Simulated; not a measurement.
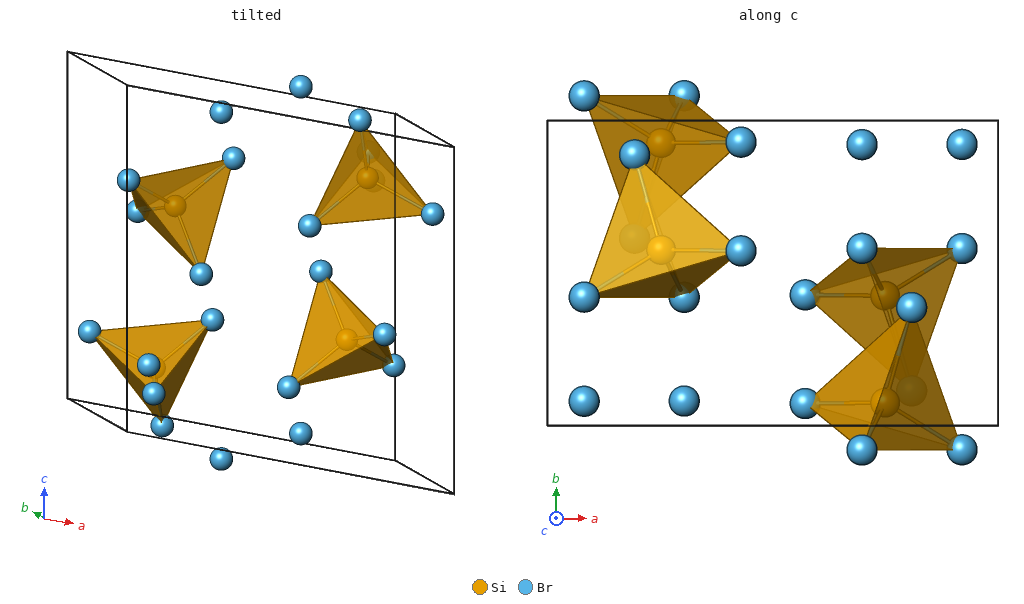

The image is a polyhedral drawing of a crystal, viewed slightly off an axis and along the c axis. The lines enclose the conventional unit cell; boundary atoms appear with their images. Some atoms of the next cells are drawn as well.

- It has the composition SiBr4.
- Space group: P2_1/c (No. 14). Lattice: primitive monoclinic.
- The cell holds 20 atoms (4 Si, 16 Br), Z = 4.
- The polyhedra are SiBr4 tetrahedra; they share no atoms with one another.
- Si is linked to four Br in a tetrahedral arrangement. The Br atoms are each bonded to one Si.
- The bonds build separate SiBr4 groups.

Origin of the cell: a measured structure from the Crystallography Open Database. The atoms were relaxed in a fixed cell with DFT, PBE, plane-wave PAW, scalar-relativistic.

Timing: the run behind this (20 atoms in its input) took 7.5 min (wall time) on one thread of Arm Neoverse V1, with a peak memory of 1.1 GiB. The host was shared, and the program was a development build.
